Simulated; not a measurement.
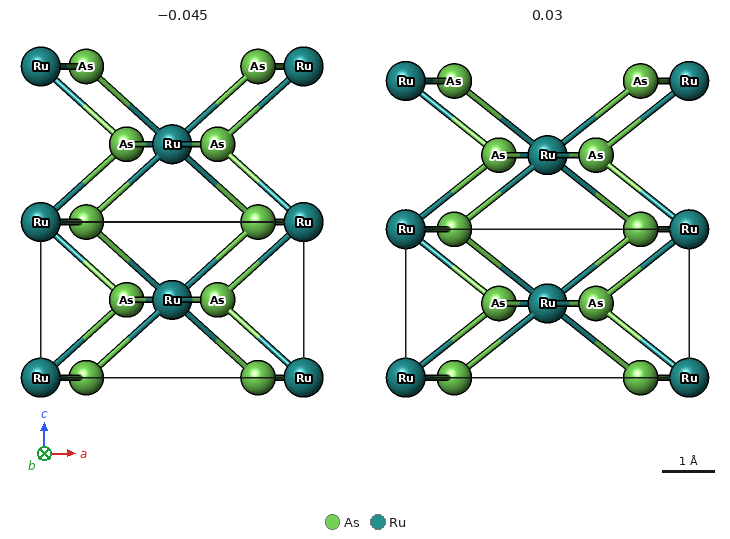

Crystalline As$_{2}$Ru (set up in Pnnm), under biaxial strain in the a–b plane (c and atoms relaxed), with energies (extrapolated to zero smearing) counted from the relaxed crystal, which is the row at zero. The picture shows the first and the last member. The picture is a ball-and-stick view of the cell of the calculation, repeated 1 × 1 × 2 with one cell outlined, seen along the b axis.

Computed with an electronic-structure code: DFT LDA, scalar-relativistic, plane waves, PAW. (plane-wave cutoff 420 eV; k-point mesh 8 × 6 × 12; occupations gaussian; smearing width 0.02 eV; no spin polarisation; force threshold 0.008 eV/Å)

| strain | energy (meV/atom) | a (Å) | b (Å) | c (Å) | band gap (eV) |
| --- | --- | --- | --- | --- | --- |
| −0.045 | 104.59 | 5.150 | 5.852 | 3.049 | 0.23 |
| −0.03 | ? | ? | ? | ? | ? |
| −0.015 | 10.82 | 5.311 | 6.035 | 2.977 | 0.38 |
| 0.0 | 0.00 | 5.392 | 6.127 | 2.950 | 0.42 |
| 0.015 | 9.97 | 5.473 | 6.219 | 2.927 | 0.45 |
| 0.03 | 38.15 | 5.554 | 6.311 | 2.907 | 0.48 |

Question: Fill in the missing row.

Answer: A parabola through three neighbouring rows (−0.045, −0.015, 0.0) gives, with Lagrange weights, (0.3333)(104.59) + (1.0000)(10.82) + (−0.3333)(0.00) = 45.68 meV/atom. The calculation gives 44.94 meV/atom (a = 5.230 Å, b = 5.944 Å, c = 3.009 Å). The estimate is 0.74 meV/atom too high. For the gap a parabola through the rows −0.045, −0.015, 0.0 gives 0.32 eV, and the calculation 0.31 eV (semilocal gaps, lower than measured ones as a rule). From the first member to the last: As–As 2.366 → 2.560 Å, As–Ru 2.326 → 2.489 Å, Ru–Ru 3.049 → 2.907 Å.

The whole series:

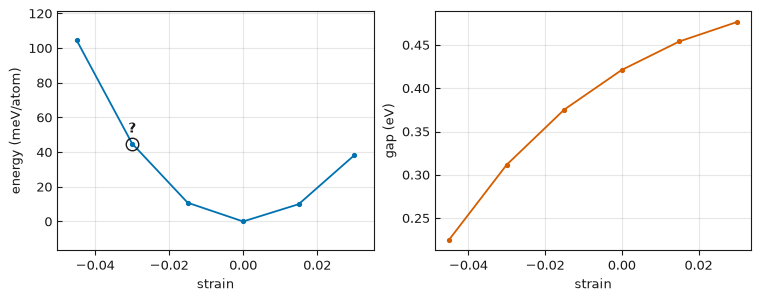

Whether another phase lies lower wasn't checked.

Wall time of the runs with 6 atoms in the input, where recorded: LDA single point, 47 s; LDA cell relaxation (5 runs), 4.1 to 5.7 min each. They ran on one thread of Arm Neoverse V1. Launch command: `dft run input.yaml --threads 1 --pin off --max-ram 2560MiB --backend cpu --events-out ev --progress --plain --runs-dir out`. The times give a sense of scale, and aren't a controlled comparison. The hosts were shared, and the program was a development build.
